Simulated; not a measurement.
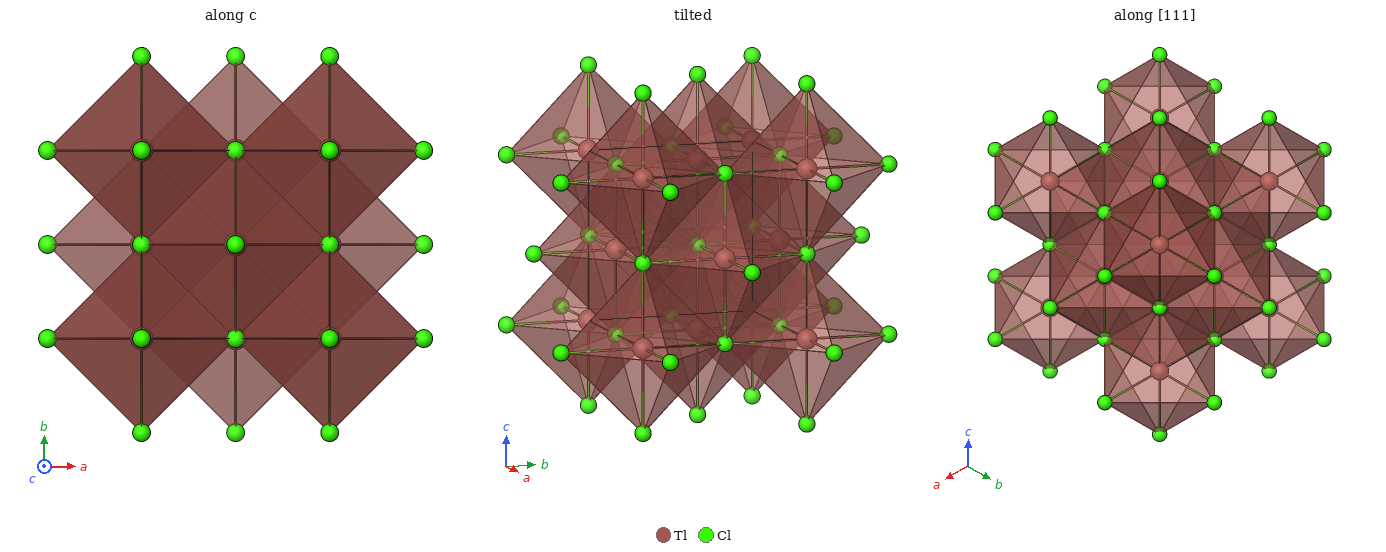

The image is a polyhedral drawing of a crystal, viewed along the c axis, slightly off an axis and along [111]. The parallelepiped is the conventional unit cell. Some atoms of the next cells are drawn as well.

In words:

The solid is TlCl. It is face-centred cubic, space group Fm-3m (No. 225). The prototype is rock salt (NaCl type). Cell content 4 Tl, 4 Cl; Z = 4. The polyhedra are TlCl6 octahedra; they share corners and edges. The neighbours of Tl are six Cl in an octahedral arrangement. About every Cl there are six Tl in an octahedral arrangement. The bonds build a three-dimensional framework.

Origin of the cell: a structure listed in the Materials Project. It was relaxed with DFT PBE, scalar-relativistic, plane waves, PAW under a constraint or pressure on the cell, so some stress remains.

The run behind this (2 atoms in its input) took 16 s of wall time on one thread (processor not recorded). The command was `dft run input.yaml --threads 1 --pin off --max-ram 1331MiB --backend cpu --events-out ev --progress --plain --runs-dir out`. The program was a development build.
